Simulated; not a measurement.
AlGaP2 (slab)

Input file:

```
crystal:
  lattice:
    - [3.8590823632, 0.0, 0.0]
    - [0.0, 5.4523479511, 0.0]
    - [0.0, 0.0, 24.647705908]
  atoms:
    - { symbol: Al, position: [0.5, 0.5, 0.3042879539] }
    - { symbol: P, position: [0.0, 0.2496783483, 0.3042879539] }
    - { symbol: Ga, position: [0.0, 0.0, 0.3825727724] }
    - { symbol: P, position: [0.5, 0.7503216517, 0.3825727724] }
    - { symbol: Al, position: [0.5, 0.5, 0.4608575908] }
    - { symbol: P, position: [0.0, 0.2496783483, 0.4608575908] }
    - { symbol: Ga, position: [0.0, 0.0, 0.5391424092] }
    - { symbol: P, position: [0.5, 0.7503216517, 0.5391424092] }
    - { symbol: Al, position: [0.5, 0.5, 0.6174272276] }
    - { symbol: P, position: [0.0, 0.2496783483, 0.6174272276] }
    - { symbol: Ga, position: [0.0, 0.0, 0.6957120461] }
    - { symbol: P, position: [0.5, 0.7503216517, 0.6957120461] }
basis:
  ecutwfc: 420
kpoints:
  mp_grid: { grid: [7, 5, 1] }
hamiltonian:
  xc: pbesol
scf:
  occupations: { method: gaussian, width: 0.05 }
output:
  forces: true
  eigenvalues: true
  write_density: true
  write_potential: true
  elf: true
  volumetric_format: npy
relax:
  adjacent_minimum: "off"
  f_tol: 0.02
  max_steps: 60
efield:
  axis: 3
  dipole_correction: true
  ramp_width: 0.04
```

Command:

```sh
dft run input.yaml --threads 1 --pin off --max-ram 2560MiB --backend cpu --events-out ev --progress --plain --runs-dir out
```

The fields are those of the relaxed geometry.

Level of theory: DFT PBEsol, scalar-relativistic, plane waves, PAW.

What can the converged valence pseudo-density and electron localisation function tell about the bonding?

Answer. Al–P (2.33 Å): ρ is about 0.54 e/Å³ halfway; the ELF peaks at about 0.95 between the atoms, as expected for a shared electron pair.
Al–P (2.38 Å): ρ is about 0.5 e/Å³ halfway; the ELF peaks at about 0.95 between the atoms; a covalent bond.

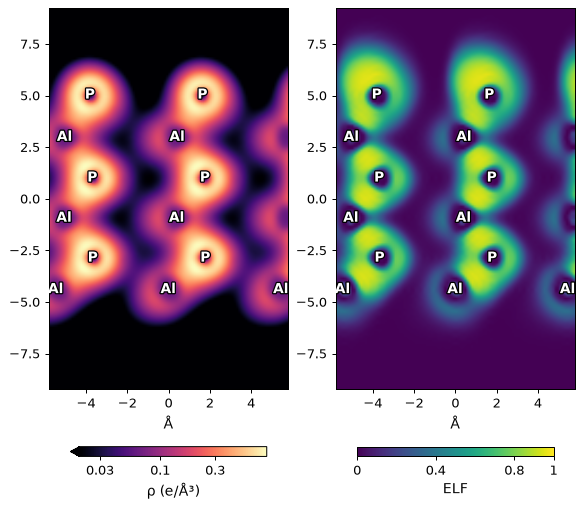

Computed valence pseudo-density and electron localisation function on the (100) plane of the calculation cell, a cut from vacuum to vacuum, in this order. 

The density is the valence pseudo-density of a PAW calculation; it isn't the true density close to the nuclei.

Timing: the PBEsol relaxation behind this (12 atoms in its input) took 9.6 min of wall time on one thread of Intel Xeon at 2.5 GHz (Skylake/Cascade Lake), with a peak memory of 0.73 GiB. The host was shared, so the time is rough. The program was a development build.
